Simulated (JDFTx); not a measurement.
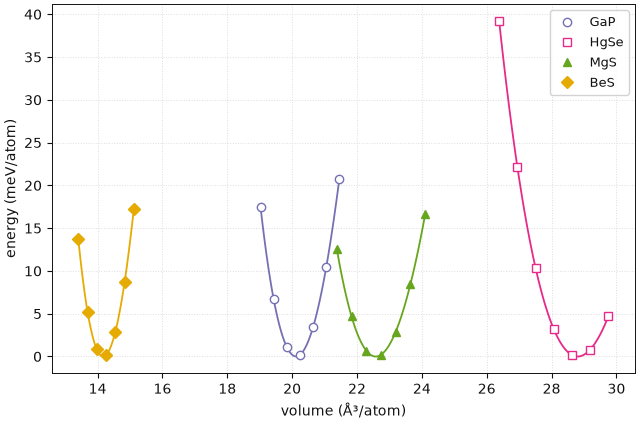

Energy against volume, with one curve for each compound, for BeS, GaP, HgSe and MgS (all in space group F-43m (No. 216)).

Settings that differ: GaP: density cutoff 8710 eV, wave cutoff 1090 eV, k mesh 8×8×8; HgSe: density cutoff 9360 eV, wave cutoff 1170 eV, k mesh 8×8×8; MgS: density cutoff 9140 eV, wave cutoff 1140 eV, k mesh 8×8×8; BeS: density cutoff 9580 eV, wave cutoff 1200 eV, k mesh 9×9×9.

The fitted equilibrium volumes, smallest first, are BeS 14.172, GaP 20.122, MgS 22.577, HgSe 28.805 Å³/atom. The fitted bulk moduli, smallest first, are HgSe 51.7, MgS 57.7, GaP 84.6, BeS 97.2 GPa.

Method: plane-wave DFT, no spin polarisation; energies at scaled volumes of the given cell, shape and fractions fixed, counted from the fit's minimum, third-order Birch-Murnaghan fit (JDFTx 1.7.0 (patched build)). Level: PBEsol.

occupations Fermi–Dirac; smearing width 0.05 eV; potentials PseudoDojo SR PBEsol 0.4.1 standard.

Note: spin-orbit coupling left out, heavy elements (HgSe).
